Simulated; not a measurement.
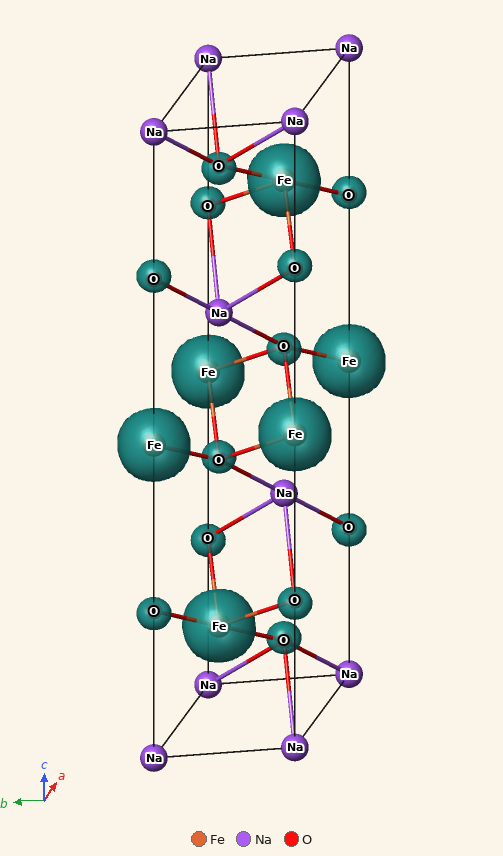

Figure 1: NaFeO2. Isosurface of the spin density (up minus down) at +0.4 e/Å³ (teal), seen at an oblique angle. Sticks mark near contacts.

Space group R-3m; a cell that goes back to a database of computed crystals (as listed there, or changed since), not necessarily the ambient phase; spin-polarised.

All numbers below come from an electronic-structure code, Kohn-Sham DFT of a periodic cell, r2SCAN, built-in PAW.

Core electrons are frozen (PAW), and the valence fields are smoothed inside the atomic spheres.

Q: Describe the spin distribution.

A: The largest spin moments sit on Fe: +4.0 μB (×3) in one cell of 12 atoms, with smaller moments on other sites: O (up to +0.36 μB): parallel main moments, as the calculation's own cell holds one site of this kind. The cell of the calculation (4 atoms) carries 5.0 μB of net spin moment.

Run time: the r2SCAN band structure behind this (4 atoms in its input) took 42 s (wall time) on 2 threads of Intel Xeon Platinum 8259CL (Skylake/Cascade Lake), with a peak memory of 0.73 GiB. The host was shared with other jobs. The program was a development build.
